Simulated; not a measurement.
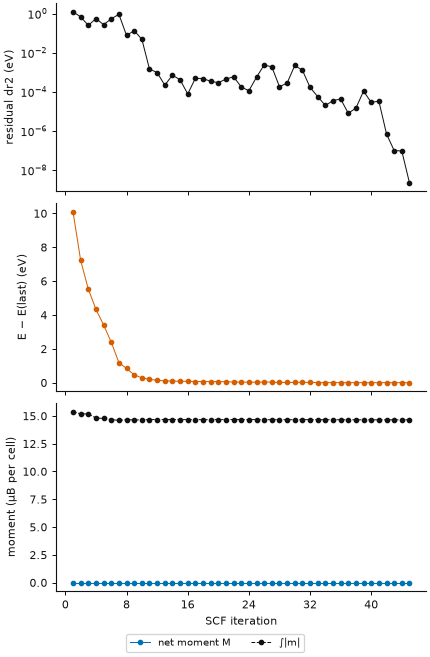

Plot: SCF iterations of a calculation: density residual dr2, Harris–Foulkes energy less its last value, magnetic moments. The run: FeS (Pnma, 8 atoms in the cell), by DFT, LDA+U, PAW, plane waves, scalar-relativistic; cutoff 420 eV, 4×6×3 k-mesh, Fermi–Dirac smearing of 0.05 eV, collinear spins, U = 5.3 eV on Fe d. Setting under test: moments ↑↓↑↓ scaled by 1.4, no search for lower states. dr2 is the charge part; the magnetisation has a residual of its own.

Converged, in 45 iterations. The residual falls unevenly and jumps up by a factor of two or more 8 times on the way down. The program keeps the magnetisation out of the quasi-Newton mixer until iteration 15 and then restarts the mixer with it. The residual starts near 1 and ends near 2 × 10⁻⁹ eV. The net moment stays at 0.00 μB per cell. ∫|m| ends at 14.6 μB, so the local moments cancel.

The run behind this (8 atoms in its input) took 51 s of wall time on 2 threads (processor not recorded). The program was a development build.
